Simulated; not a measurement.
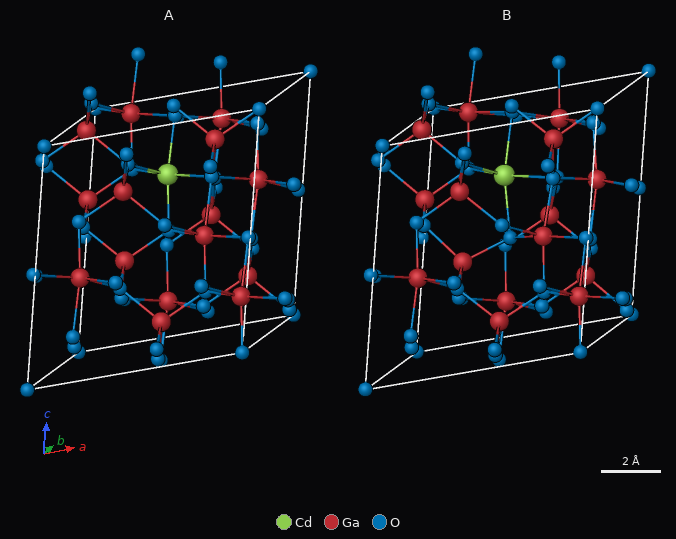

Two geometries of a defect cell of composition CdGa₁₅O₂₄, drawn at one scale. One is the start of a relaxation, the other its converged end. A ball-and-stick model of the cell of the calculation (origin shifted), seen slightly off an axis.

Theory: DFT PBEsol, scalar-relativistic, plane waves, PAW. Settings: plane-wave cutoff 420 eV; k-point mesh 2 × 2 × 2; occupations gaussian; smearing width 0.02 eV; mesh shifted by (0.5, 0.5, 0.5); collinear spin; atoms relaxed in a fixed cell; force threshold 0.03 eV/Å; at most 40 steps.

### Which one is relaxed?

Structure B is the relaxed one. The energy falls by 1.599 eV per cell of the calculation in 5 accepted moves (6 points after the start). Largest force component: 3.6 eV/Å at the start, 0.013 eV/Å at the end. The line search rejected the trial step at point 3 of the run, counted from 0. The largest move is that of an O atom, 0.27 Å roughly along [1 0 −2]. By element the largest moves are O 0.27 Å, Ga 0.11 Å, Cd 0.05 Å. The cell doesn't change. Near-neighbour distances that change, for instance: Cd–O 2.017 → 2.234 Å, Cd–O 1.947 → 2.163 Å, Cd–O 1.943 → 2.118 Å, Cd–O 2.076 → 2.246 Å. Among the angles between lasting bonds that change: Cd–O–Ga 121.6° → 111.0°, O–Ga–O 80.9° → 89.8°, O–Ga–O 80.9° → 89.0°.

Limits of the set-up: the k-point mesh is coarse for a cell with partly filled bands; the periodic images lie only 7.5 Å apart, so the values are limited by the cell's size.

Timing: the PBEsol relaxation behind this (40 atoms in its input) took 3 min of wall time on 8 threads of Arm Neoverse V2, with a peak memory of 3.6 GiB. The command was `dft run input.yaml --threads 8 --pin off --max-ram 16384MiB --backend cpu --events-out ev --progress --plain --runs-dir out`. The host was shared with other jobs. The program was a development build.
